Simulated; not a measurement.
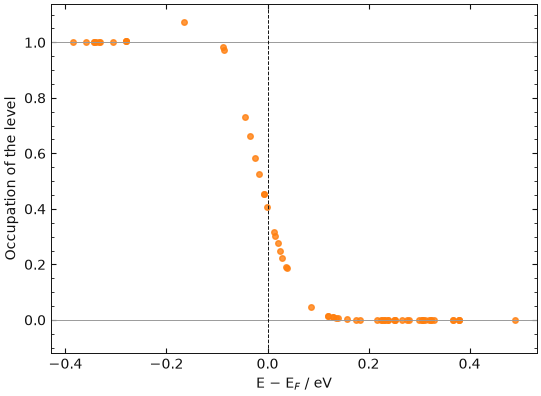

Occupations of the one-electron levels of the k mesh against their energy, from a run on CaCoO3, space group Pm-3m, 5 atoms in the cell, with the program.

Question: Name the smearing function and its width.

Answer: cold (Marzari-Vanderbilt) smearing with a width of 0.1 eV. The occupations overshoot 1 below the Fermi level (up to 1.07) but never turn negative, and they are not symmetric about it.

Timing: the run behind this (5 atoms in its input) took 6.5 s on one thread (processor not recorded). The program was a development build.
